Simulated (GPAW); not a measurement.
# Al (Im-3m) in GPAW: reference runs

Aim: a first look at Al with PBE, on the cell as given.

Everything below comes from runs of GPAW 26.7.0. Logs are shortened: lines on timing, memory, paths and dates and some standing lists are left out, and cuts for length are marked. The log counts tension as positive stress, the text compression.

## Step 1: The crystal as given

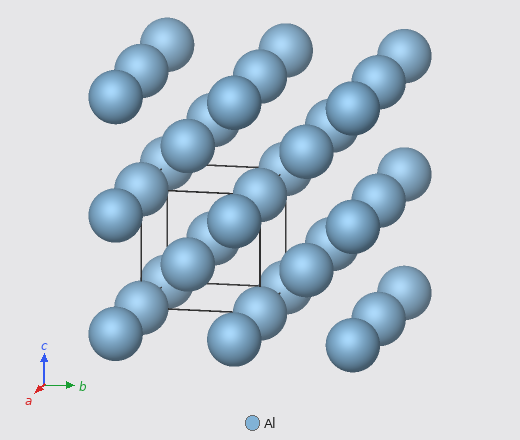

The structure, seen slightly off an axis (aluminium light blue).

This isn't the form of Al at room conditions, which is fcc.

## Step 2: Single point, PBE

File run.py:

```python
from ase import Atoms
from ase.dft.bandgap import bandgap
from ase.io import write
from ase.units import Bohr, GPa
from gpaw import GPAW, PW
from gpaw.elf import elf_from_dft_calculation

atoms = Atoms(['Al'],
              cell=[[-1.59121869, 1.59121869, 1.59121869],
                    [1.59121869, -1.59121869, 1.59121869],
                    [1.59121869, 1.59121869, -1.59121869]],
              scaled_positions=[[0.0, 0.0, 0.0]],
              pbc=True)

calc = GPAW(mode=PW(600),
            xc='PBE',
            kpts={'size': (12, 12, 12), 'gamma': True},
            occupations={'name': 'fermi-dirac', 'width': 0.05},
            nbands=7,
            convergence={'density': 1e-05, 'energy': 1e-05},
            maxiter=150,
            txt='gpaw.txt')
atoms.calc = calc
energy = atoms.get_potential_energy()
forces = atoms.get_forces()
stress = atoms.get_stress()
calc.write('gs.gpw')
write('result.traj', atoms)
print(f'Energy: {energy:.6f} eV')
print('Forces (eV/A):')
print(forces.round(4))
print('Stress (GPa):', (stress / GPa).round(3))
print('Fermi level:', round(calc.get_fermi_level(), 4), 'eV')
print(f'Gap: {bandgap(calc)[0]:.4f} eV, direct: {bandgap(calc, direct=True)[0]:.4f} eV')

# fields on the real-space grid
write('density.cube', atoms, data=calc.get_pseudo_density() * Bohr**3)
write('potential.cube', atoms, data=calc.get_electrostatic_potential())
write('elf.cube', atoms, data=elf_from_dft_calculation(calc).data)
```

Potentials or basis: GPAW PAW data sets (gpaw-data 1.2.1), pw.

On the command line:

```bash
OMP_NUM_THREADS=1 python run.py
```

gpaw.txt:

```text
__  _  _
 | _ |_)|_||  |
 |__||  | ||/\| - 26.7.0

Input parameters:
  mode=PW(ecut=600.0),
  convergence={'density': 1e-05, 'energy': 1e-05},
  kpts=MonkhorstPack(size=(12, 12, 12), gamma=True),
  maxiter=150,
  nbands=7,
  occupations=Occupations(name='fermi-dirac', width=0.05),
  xc=XC(name='PBE')

Diagonalizing LCAO Hamiltonian
Converting LCAO to pw mode

       Al

Atoms  # Å, Bohr magnetons
|   | symbol |        x |        y |        z |    initial magnetic moments |
|---|--------|----------|----------|----------|-----------------------------|
| 0 |     Al | 0.000000 | 0.000000 | 0.000000 | ( 0.0000,  0.0000,  0.0000) |

Unit cell  # Å
| periodic |         x |         y |         z |  lengths |     angles |
|----------|-----------|-----------|-----------|----------|------------|
|      yes | -1.591219 |  1.591219 |  1.591219 | 2.756072 | 109.471221 |
|      yes |  1.591219 | -1.591219 |  1.591219 | 2.756072 | 109.471221 |
|      yes |  1.591219 |  1.591219 | -1.591219 | 2.756072 | 109.471221 |

Number of symmetries: 48
Symmetry operations  # r_c * U_cc + t_c -> r_c
|    | kind |            matrix            |
|----|------|------------------------------|
|  0 |  σ   |  1, 1, 1,  0, 0,-1,  0,-1, 0 |
|  1 |  C4  |  1, 1, 1,  0, 0,-1, -1, 0, 0 |
|  2 |  C2  |  1, 1, 1,  0,-1, 0,  0, 0,-1 |
|  3 |  S6  |  1, 1, 1,  0,-1, 0, -1, 0, 0 |
|  4 |  S6  |  1, 1, 1, -1, 0, 0,  0, 0,-1 |
|  5 |  C4  |  1, 1, 1, -1, 0, 0,  0,-1, 0 |
|  6 |  E   |  1, 0, 0,  0, 1, 0,  0, 0, 1 |
|  7 |  σ   |  1, 0, 0,  0, 1, 0, -1,-1,-1 |
|  8 |  σ   |  1, 0, 0,  0, 0, 1,  0, 1, 0 |
|  9 |  C3  |  1, 0, 0,  0, 0, 1, -1,-1,-1 |
| 10 |  C3  |  1, 0, 0, -1,-1,-1,  0, 1, 0 |
| 11 |  σ   |  1, 0, 0, -1,-1,-1,  0, 0, 1 |
| 12 |  σ   |  0, 1, 0,  1, 0, 0,  0, 0, 1 |
| 13 |  C2  |  0, 1, 0,  1, 0, 0, -1,-1,-1 |
| 14 |  C3  |  0, 1, 0,  0, 0, 1,  1, 0, 0 |
| 15 |  S4  |  0, 1, 0,  0, 0, 1, -1,-1,-1 |
| 16 |  S4  |  0, 1, 0, -1,-1,-1,  1, 0, 0 |
| 17 |  C3  |  0, 1, 0, -1,-1,-1,  0, 0, 1 |
| 18 |  C3  |  0, 0, 1,  1, 0, 0,  0, 1, 0 |
| 19 |  S4  |  0, 0, 1,  1, 0, 0, -1,-1,-1 |
| 20 |  σ   |  0, 0, 1,  0, 1, 0,  1, 0, 0 |
| 21 |  C3  |  0, 0, 1,  0, 1, 0, -1,-1,-1 |
| 22 |  C2  |  0, 0, 1, -1,-1,-1,  1, 0, 0 |
| 23 |  S4  |  0, 0, 1, -1,-1,-1,  0, 1, 0 |
| 24 |  C4  |  0, 0,-1,  1, 1, 1,  0,-1, 0 |
| 25 |  σ   |  0, 0,-1,  1, 1, 1, -1, 0, 0 |
| 26 |  S6  |  0, 0,-1,  0,-1, 0,  1, 1, 1 |
| 27 |  C2  |  0, 0,-1,  0,-1, 0, -1, 0, 0 |
| 28 |  C4  |  0, 0,-1, -1, 0, 0,  1, 1, 1 |
| 29 |  S6  |  0, 0,-1, -1, 0, 0,  0,-1, 0 |
| 30 |  S6  |  0,-1, 0,  1, 1, 1,  0, 0,-1 |
| 31 |  C4  |  0,-1, 0,  1, 1, 1, -1, 0, 0 |
| 32 |  C4  |  0,-1, 0,  0, 0,-1,  1, 1, 1 |
| 33 |  S6  |  0,-1, 0,  0, 0,-1, -1, 0, 0 |
| 34 |  σ   |  0,-1, 0, -1, 0, 0,  1, 1, 1 |
| 35 |  C2  |  0,-1, 0, -1, 0, 0,  0, 0,-1 |
| 36 |  C2  | -1, 0, 0,  1, 1, 1,  0, 0,-1 |
| 37 |  S6  | -1, 0, 0,  1, 1, 1,  0,-1, 0 |
| 38 |  S6  | -1, 0, 0,  0, 0,-1,  1, 1, 1 |
| 39 |  C2  | -1, 0, 0,  0, 0,-1,  0,-1, 0 |
| 40 |  C2  | -1, 0, 0,  0,-1, 0,  1, 1, 1 |
| 41 |  i   | -1, 0, 0,  0,-1, 0,  0, 0,-1 |
| 42 |  S4  | -1,-1,-1,  1, 0, 0,  0, 1, 0 |
| 43 |  C3  | -1,-1,-1,  1, 0, 0,  0, 0, 1 |
| 44 |  C3  | -1,-1,-1,  0, 1, 0,  1, 0, 0 |
| 45 |  σ   | -1,-1,-1,  0, 1, 0,  0, 0, 1 |
| 46 |  S4  | -1,-1,-1,  0, 0, 1,  1, 0, 0 |
| 47 |  C2  | -1,-1,-1,  0, 0, 1,  0, 1, 0 |

BZ-sampling:
  Number of BZ points: 1728
  Number of IBZ points: 72

  Monkhorst-Pack size: [12, 12, 12]
  Monkhorst-Pack shift: [0.041666666666666664, 0.041666666666666664, 0.041666666666666664]

K-points  # in reciprocal-cell coordinates
|     |                                coordinates |     weight |
|-----|--------------------------------------------|------------|
|   0 | ( -0.00000000,  -0.00000000,  -0.00000000) | 0.00057870 |
|   1 | (  0.08333333,  -0.00000000,  -0.00000000) | 0.00694444 |
|   2 | (  0.08333333,   0.08333333,  -0.08333333) | 0.00347222 |
|   3 | (  0.16666667,  -0.00000000,  -0.08333333) | 0.01388889 |
|   4 | (  0.16666667,  -0.00000000,  -0.00000000) | 0.00694444 |
|   5 | (  0.16666667,   0.08333333,  -0.08333333) | 0.01388889 |
|   6 | (  0.16666667,   0.16666667,  -0.16666667) | 0.00347222 |
|   7 | (  0.25000000,  -0.08333333,  -0.08333333) | 0.00462963 |
|   8 | (  0.25000000,  -0.00000000,  -0.08333333) | 0.02777778 |
|   9 | (  0.25000000,  -0.00000000,  -0.00000000) | 0.00694444 |
| ... |                                            |            |
|  71 | (  0.50000000,   0.50000000,   0.50000000) | 0.00057870 |

Plane wave coefficients: 555
Cutoff: 600.0 eV

Spin-components: 1 (collinear spins)
Bands:           7
Projectors:      5
Spin-degeneracy: 2
Datatype:        complex128

Density:
  Valence electrons: 3.0
  Components: 1
  Grid points: [16 16 16]
  Charge: 0.0  # |e|

Potential:
  Grid points: [16 16 16]

species:
  Al:
    name:    Aluminium
    Z:       13.0
    valence: 3
    core:    10
    charge:  0.0  # [|e|]
    compensation charges:
      type: gauss
      rc: 0.34  # [Å]
      lmax: 2
    cutoffs:
      filter: 1.91  # [Å]
      core: 2.36  # [Å]
    projectors
    | kind |    occ | energy [eV] | rcut [Å] |
    |------|--------|-------------|----------|
    |   3s |  2.000 |      -7.753 |    1.085 |
    |   3p |  1.000 |      -2.712 |    1.085 |
    |    s |        |      19.459 |    1.085 |
    |    p |        |      24.499 |    1.085 |
    |    d |        |       0.000 |    1.085 |

    Using partial waves for Al as LCAO basis

Reference energy: -6603.423265  # eV

eigensolver:
  PPCG
  Converge bands: occupied
  niter=2

density mixing:
  MSR1-Mixer
  Pratt-step length: 0.05
  Maximum mixing coefficient: 0.75
  Old densities: 10
  SVD Regularization: 0.005
  Good broyden scale: 1.0
  Trust region scale: 1.0
  Backstep threshold: 4.0
  History deletion threshold: 6.0
  Fourier metric: weight=20.0, sigma=0.015

occupation numbers:
  Fermi-Dirac:
    width: 0.0500  # eV

poisson solver:
  ecut: 4800.0  # eV

xc functional:
  name: PBE with 2 nearest neighbor stencil

convergence criteria:
- Maximum integral of absolute [dens]ity change: 1e-05 electrons / valence electron
- Maximum [total energy] change in last 3 cyles: 1e-05 eV / valence electron
- Maximum integral of absolute [eigenst]ate change: 4e-08 eV^2 / valence electron
maximum number of iterations: 150

SCF iterations
|iter     | |      energy | eigst |  dens |
|---------|-|-------------|-------|-------|
|iter:   1| |   -3.627940 | -0.21 |       |
|iter:   2| |   -3.627995 | -3.37 | -0.99 |
|iter:   3| |   -3.626165 | -3.30 | -1.01 |
|iter:   4| |   -3.626574 | -3.92 | -1.58 |
|iter:   5| |   -3.626595 | -5.88 | -2.83 |
|iter:   6| |   -3.626599c| -6.34 | -3.22 |
|iter:   7| |   -3.626599c| -8.46c| -4.82 |
|iter:   8| |   -3.626599c| -9.17c| -5.30c|

Converged in 8 steps
Energy contributions relative to reference atoms: (reference = -6603.423265)

Energy contributions:
  Kinetic:           5.088989
  Coulomb:          -2.857486
  Zero:             -0.007547
  External:          0.000000
  Xc:               -5.848495
  Entropy:          -0.004120
  Spinorbit:         0.000000
  ----------------------------
  Free energy:      -3.628659
  Extrapolated:     -3.626599

dipole moment: (-2.731568, -2.731568, -2.731568)  # |e|*Ang

Fermi level: 7.376
Eigenvalues  # (at kpt = [-0.000, -0.000, -0.000])
| band index |      eig [eV] | occ [0-2] |
|------------|---------------|-----------|
|          0 |        -3.909 |     2.000 |
|          1 |        20.819 |     0.000 |
|          2 |        20.819 |     0.000 |
|          3 |        20.820 |     0.000 |
|          4 |        22.448 |     0.000 |
|          5 |        22.448 |     0.000 |
|          6 |        22.448 |     0.000 |

No gap
No difference between direct/indirect transitions

Forces  # eV/Ang
|       x |       y |       z |
|---------|---------|---------|
| 0.00000 | 0.00000 | 0.00000 |  # Al   0

Stress tensor  # eV/Ang^3
|         x |         y |         z |
|-----------|-----------|-----------|
| -0.024899 | -0.000000 | -0.000000 |
| -0.000000 | -0.024899 |  0.000000 |
| -0.000000 |  0.000000 | -0.024899 |

# Writing to gs.gpw (mode='')
```

stdout:

```text
Energy: -3.626599 eV
Forces (eV/A):
[[0. 0. 0.]]
Stress (GPa): [-3.989 -3.989 -3.989  0.    -0.    -0.   ]
Fermi level: 7.3756 eV
Gap: 0.0000 eV, direct: 0.0000 eV
```

Run time: 9.4 s. Hardware: 1 thread of Intel Xeon Platinum 8375C at 2.90GHz (Ice Lake), shared host; peak memory 0.13 GiB.

Results:

```yaml
Free_energy: -3.6287 eV
Pressure: 4.0 GPa
Band_gap_on_the_k_mesh: none (metal or under the smearing width)
```

Levels at points of the mesh, in eV from the Fermi level:
```csv
k point,band 1,band 2,band 3,band 4
"(0.00, 0.00, 0.00)",-11.28,13.44,13.44,13.44
"(0.50, 0.50, 0.00)",-4.40,-3.87,8.34,8.37
"(0.50, 0.50, 0.50)",1.93,1.93,1.93,2.96
```

Axes a, b and c in the maps are those of the conventional cell.

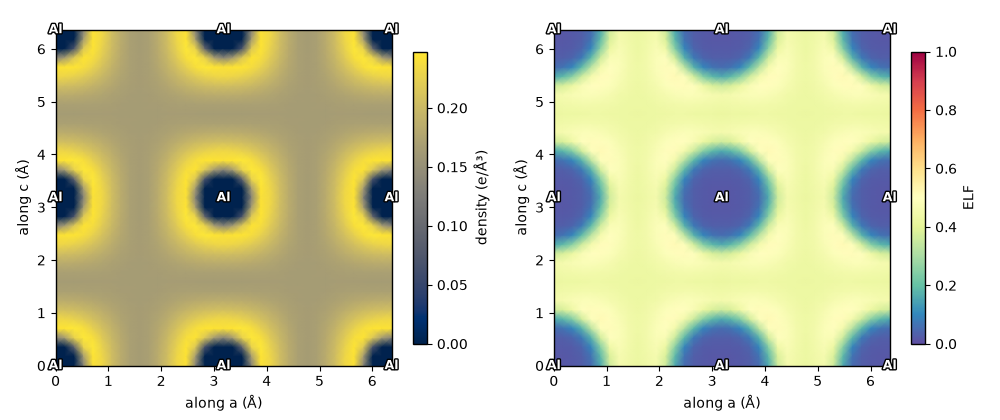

Density (left) and ELF (right) in the ac plane at y = 0.000 (fractional), which holds Al. Only atoms in the plane are labelled. Both are smooth pseudo-fields of the valence electrons: close to the nuclei they are not physical.

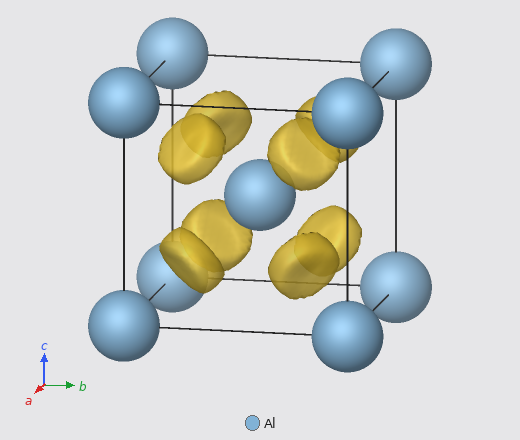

Surface of ELF = 0.55, just under the lower of the main maxima, in one cell; it is cut at the cell's faces.

The highest ELF values outside the cores: 0.61 on the Al–Al line, 1.3 Å from Al.
